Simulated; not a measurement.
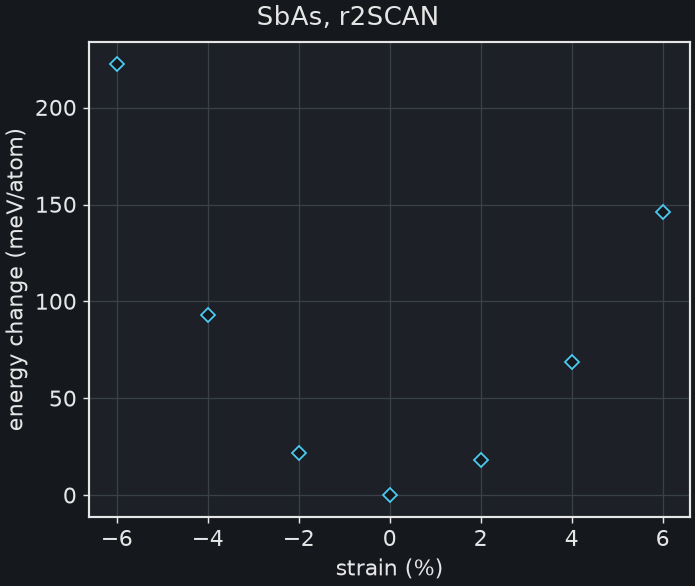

The figure shows the energy change against strain for SbAs, space group R-3m (No. 166).

Starting cell:
```
CELL_PARAMETERS angstrom
4.09917 0.00000 0.00000
-2.04958 3.54998 0.00000
0.00000 0.00000 10.07596
ATOMIC_POSITIONS crystal
Sb 0.66667 0.33333 0.83333
Sb 0.33333 0.66667 0.16667
Sb 0.00000 0.00000 0.50000
As 0.00000 0.00000 0.00000
As 0.66667 0.33333 0.33333
As 0.33333 0.66667 0.66667
```

Computed with an electronic-structure code: energy, stress and cell of a relaxed crystal along a series of strains, atoms and what the cell freedom names relaxed within the symmetry; plane waves with PAW datasets, Γ-centred k mesh; energies extrapolated to zero smearing. Level: r2SCAN, no spin polarisation.

- wave cutoff: 500 eV
- k mesh: 12×12×4
- occupations: Gaussian
- smearing width: 0.1 eV
- strain kind: isotropic
- cell freedom: cell held, all vectors scaled

Is the given structure stable along this path?

Answer. Yes: the energy rises on both sides of the starting structure, which is therefore a minimum along this path.

Is there a gap?

Answer. No, the levels on the k mesh show a metal at every point.

Keep in mind: given cell holds a small stress on this mesh.

Timing: 7 timed runs behind this (r2SCAN single point; inputs of 6 atoms) needed 46 to 74 s of wall time each (median 52 s), on one thread of Arm Neoverse V2. Launch command: `dft run input.yaml --threads 1 --pin off --max-ram 2560MiB --backend cpu --events-out ev --progress --plain --runs-dir out`. The hosts were shared, so the times are rough. The program was a development build.
